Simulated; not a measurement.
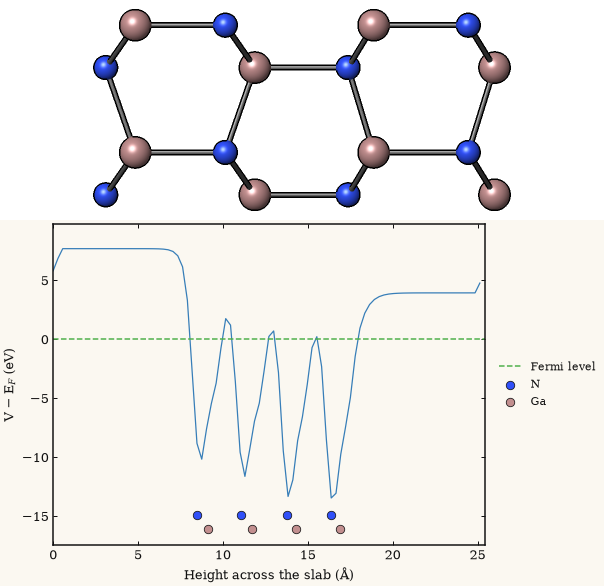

Plane-averaged electrostatic potential energy of an electron across the slab; circles at the bottom mark the heights of the atoms (positions after relaxation). The structure is drawn too.

The material is a (001) slab cut from GaN (P6_3mc), ended by Ga above and N below, 8 atoms in the cell.

Level of theory: DFT PBEsol, scalar-relativistic, plane waves, PAW, no spin polarisation, 9×9×1 k mesh, Gaussian smearing of 0.05 eV.

> Read off the work function of each face.

The work function is 3.94 eV at the right face and 7.69 eV at the left.

> How thick are slab and vacuum?

The outermost atoms are 8.4 Å apart, which leaves 17.0 Å of vacuum in a cell 25.4 Å high.

A run of the PBEsol relaxation behind this (8 atoms in its input) needed 14 s on 2 threads of AMD EPYC 9R45 (Zen 5), with a peak memory of 0.56 GiB. The host was shared, so the time is rough. The program was a development build.
